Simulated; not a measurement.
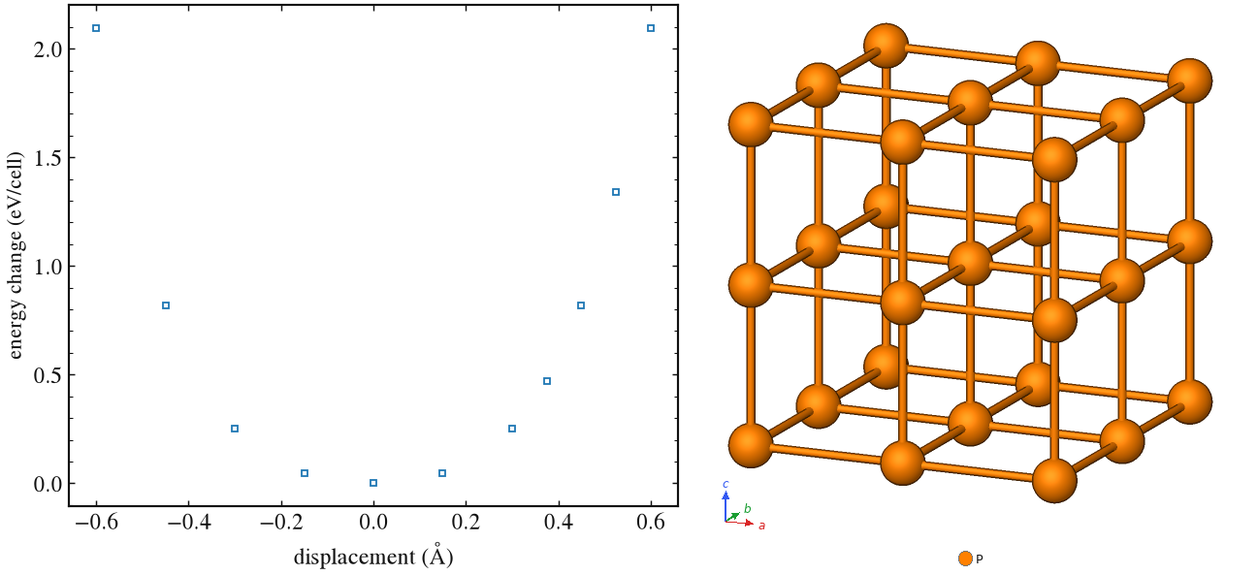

The plot gives the computed energy change against displacement for P, space group Pm-3m (No. 221). The cell is drawn beside the plot.

The given structure:
```xyz
8
Lattice="0.0000 -4.8145 0.0000 -4.8145 0.0000 0.0000 0.0000 0.0000 -4.8147" Properties=species:S:1:pos:R:3 pbc="T T T"
P    -2.4073   -2.4073   -2.4074
P    -2.4073   -2.4073    0.0000
P    -2.4073    0.0000   -2.4074
P    -2.4073    0.0000    0.0000
P     0.0000   -2.4073   -2.4074
P     0.0000   -2.4073    0.0000
P     0.0000    0.0000   -2.4074
P     0.0000    0.0000    0.0000
```

How it was computed, with an electronic-structure code: one atom of a crystal moved along a line, all else fixed, by plane-wave density functional theory with PAW datasets, free energies less that of the undisturbed cell; scalar-relativistic. Level: PBE with D3(BJ), no spin polarisation.

wave cutoff 420 eV; k mesh 12×12×12; occupations Gaussian; smearing width 0.15 eV; k shift (0, 0, 0) (mesh steps); start relaxed; moved atom 1; direction (0, 0, 1) (Cartesian unit vector).

The points at displacement −0.45, −0.15, 0.3 and 0.6 follow from computed ones by symmetry.

> Is the given structure stable along this path?

Yes: the energy rises on both sides of the starting structure, which is therefore a minimum along this path.

Timing: 7 of the runs behind this (PBE+D3(BJ) single point; inputs of 8 atoms) took 28 to 44 s of wall time each (median 33 s), on one thread of Intel Xeon Platinum 8488C (Sapphire Rapids). Launch command: `dft run input.yaml --threads 1 --pin off --max-ram 2560MiB --backend cpu --events-out ev --progress --plain --runs-dir out`. The hosts were shared, and the program was a development build.
